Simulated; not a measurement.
System: GaAs, space group P6_3mc (No. 186).

Structure:
```cif
data_structure
_symmetry_space_group_name_H-M 'P 1'
_symmetry_Int_Tables_number 1
_cell_length_a 3.9888
_cell_length_b 3.9888
_cell_length_c 6.5798
_cell_angle_alpha 90.000
_cell_angle_beta 90.000
_cell_angle_gamma 120.000
_cell_volume 90.66
loop_
_atom_site_label
_atom_site_type_symbol
_atom_site_fract_x
_atom_site_fract_y
_atom_site_fract_z
_atom_site_occupancy
Ga1 Ga 0.33333 0.66667 0.00012 1
Ga2 Ga 0.66667 0.33333 0.50012 1
As1 As 0.33333 0.66667 0.37388 1
As2 As 0.66667 0.33333 0.87388 1
```

How it was computed, with an electronic-structure code: infrared-active and silent optical phonons at the zone centre of an insulator with atoms at rest in the given cell, intensity summed over the level, zero macroscopic field, imaginary frequencies are negative; PAW. Level: PBE, no spin polarisation.

wave cutoff 420 eV; k mesh 12×12×6; occupations fixed; pressure 3 GPa.

What does the calculation give for the infrared spectrum of the zone-centre phonons?

The strongest infrared line is at 266.6 cm⁻¹, followed by 264.7 (62 % of it).

```tsv
frequency (cm⁻¹)	degeneracy	infrared ((D/Å)²/amu)
52.6	2	0
203.0	1	0
237.8	1	0
256.1	2	0
264.7	1	6.27
266.6	2	10.1
```

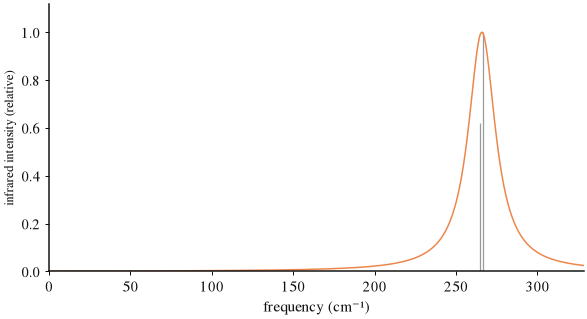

Lines are broadened by Lorentzians of 20 cm⁻¹ full width; the spectrum is scaled to its strongest line. These are zero-field (TO) frequencies; inactive modes don't show.

Limits of the calculation: a crossing between the sampled k points may be missed; response not fully shown to be converged on the k mesh.

The PBE phonon run behind this took 6.5 min of wall time on one thread of AMD EPYC 9R45 (Zen 5), with a peak memory of 2.7 GiB. Command: `dft run input.yaml --threads 1 --pin off --max-ram 3072MiB --backend cpu --events-out ev --progress --plain --runs-dir out`. The host was shared, so the time is rough. The program was a development build.
